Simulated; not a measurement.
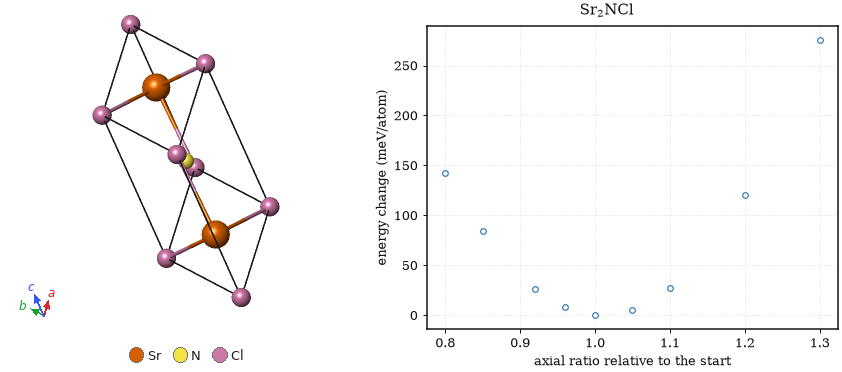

Plotted: energy change against relative axial ratio for Sr₂NCl, space group R-3m (No. 166). The cell is drawn beside the plot.

Starting cell:
```
CELL_PARAMETERS angstrom
1.94430 1.12254 6.96590
-1.94430 1.12254 6.96590
0.00000 -2.24508 6.96590
ATOMIC_POSITIONS crystal
Sr 0.23080 0.23080 0.23080
Sr 0.76920 0.76920 0.76920
N 0.50000 0.50000 0.50000
Cl 0.00000 0.00000 0.00000
```

Method: deformation of a crystal at fixed volume, lengths along the axis scaled against those across it, fractional coordinates fixed, by plane-wave density functional theory with PAW datasets, free energies less that of the undisturbed cell, pressure positive in compression; scalar-relativistic. Level: PBEsol, no spin polarisation.

```csv
setting,value
wave cutoff,420 eV
k mesh,9×9×9
occupations,Gaussian
smearing width,0.05 eV
k shift,"(0, 0, 0) (mesh steps)"
start,as given
path,axial
axis direction,"(0, 0, 1) (Cartesian unit vector)"
```

From this curve and the settings, what does the calculation give for the pressure and gap on the k mesh at the same points?

The pressure goes from −2.011 GPa at relative axial ratio 0.80 to −2.528 GPa at 1.30, not monotonically, with a high of −1.201 GPa at 0.96. The gap on the k mesh stays open and runs from 1.426 eV at relative axial ratio 0.80 to 0.437 eV at 1.30, with its largest value, 1.826 eV, at 1.00.

| axial ratio relative to the start | pressure (GPa) | gap on the k mesh (eV) |
| --- | --- | --- |
| 0.80 | −2.011 | 1.426 |
| 0.85 | −1.599 | 1.533 |
| 0.92 | −1.270 | 1.688 |
| 0.96 | −1.201 | 1.771 |
| 1.00 | −1.211 | 1.826 |
| 1.05 | −1.315 | 1.799 |
| 1.10 | −1.501 | 1.662 |
| 1.20 | −2.012 | 1.116 |
| 1.30 | −2.528 | 0.437 |

Limits of the calculation: odd k mesh can miss points on the zone edge; reference crystal is not relaxed; the atomic fractions, and in a volume scan the shape, are frozen while scaling, which makes layered, chain and framework solids too stiff.

Timing: 9 of the runs behind this (PBEsol single point; inputs of 4 atoms) needed 8.9 to 9.3 s of wall time each (median 9 s), on one thread (processor not recorded). The program was a development build.
